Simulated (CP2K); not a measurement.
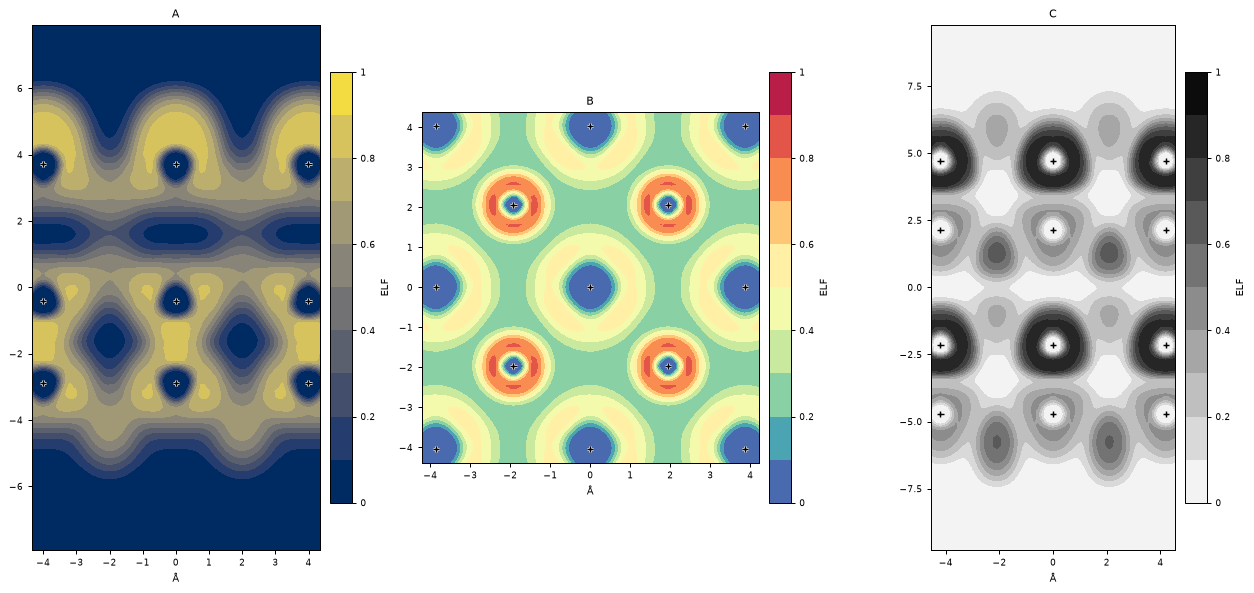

The ELF of 3 systems, each on a plane through atoms (crosses mark nuclei in the plane).

Level of theory: Kohn-Sham DFT of a periodic cell, PBE, GTH-PBE with UZH-TZVP basis (CP2K).

System 1: Ge (slab), the (010) plane of the calculation cell, a cut from vacuum to vacuum. Not relaxed (largest force component 0.3 eV/Å).

```
CELL_PARAMETERS angstrom
3.99759 0.00000 0.00000
-1.99879 3.46201 0.00000
0.00000 0.00000 22.42960
ATOMIC_POSITIONS crystal
Ge 0.33333 0.66667 0.33438
Ge 0.66667 0.33333 0.37139
Ge 0.66667 0.33333 0.48149
Ge 0.33333 0.66667 0.51851
Ge 0.33333 0.66667 0.62861
Ge 0.66667 0.33333 0.66562
```

System 2: AlRu, the (110) plane of the conventional cell. Space group P1; a generated structure, not necessarily the stable one; changed on purpose from its base cell (atoms moved at random by about 0.05 A); computed pressure about −16 GPa in this cell.

```xyz
2
Lattice="2.8507 0.0000 0.0000 0.0000 2.8507 0.0000 0.0000 0.0000 3.8660" Properties=species:S:1:pos:R:3 pbc="T T T"
Al    1.3850    1.4695    1.9739
Ru    0.0135    0.0252    0.0536
```

System 3: HgS (slab), the (100) plane of the calculation cell, a cut from vacuum to vacuum. Not relaxed (largest force component 0.9 eV/Å).

```xyz
8
Lattice="4.1964 0.0000 0.0000 -2.0982 3.6342 0.0000 0.0000 0.0000 26.1659" Properties=species:S:1:pos:R:3 pbc="T T T"
S     0.0000    2.4228    7.4999
Hg    2.0982    1.2114    8.3605
S     2.0982    1.2114   10.9352
Hg    0.0000    2.4228   11.7956
S     0.0000    2.4228   14.3703
Hg    2.0982    1.2114   15.2306
S     2.0982    1.2114   17.8053
Hg    0.0000    2.4228   18.6659
```

**Match each panel to its system.**

Panel A is system 1, Ge: the plane holds Ge. Ge–Ge (2.47 Å): the ELF peaks at about 0.85 between the atoms: a shared electron pair. Panel B is system 2, AlRu: the plane holds Al and Ru. Al–Ru (2.75 Å): the ELF is about 0.35 at the midpoint: no shared electron pair shows on this line. Panel C is system 3, HgS: the plane holds Hg and S. Hg–S (2.57 Å): the ELF peaks at about 0.90 in the valence shell of S, 0.7 Å from its nucleus, and drops to about 0.20 between the two atoms.

Time and hardware: 3 timed runs behind this needed 23 s to 2.3 min of wall time each, on 1 to 2 threads or MPI ranks of various Arm Neoverse processors. Among them: PBE single point, 79 s on one thread. Launch command of the longest: `OMP_NUM_THREADS=1 mpirun -n 2 cp2k.psmp -i hgs_workfunction.inp -o hgs_workfunction.out`. The hosts were shared with other jobs, which can slow a run.
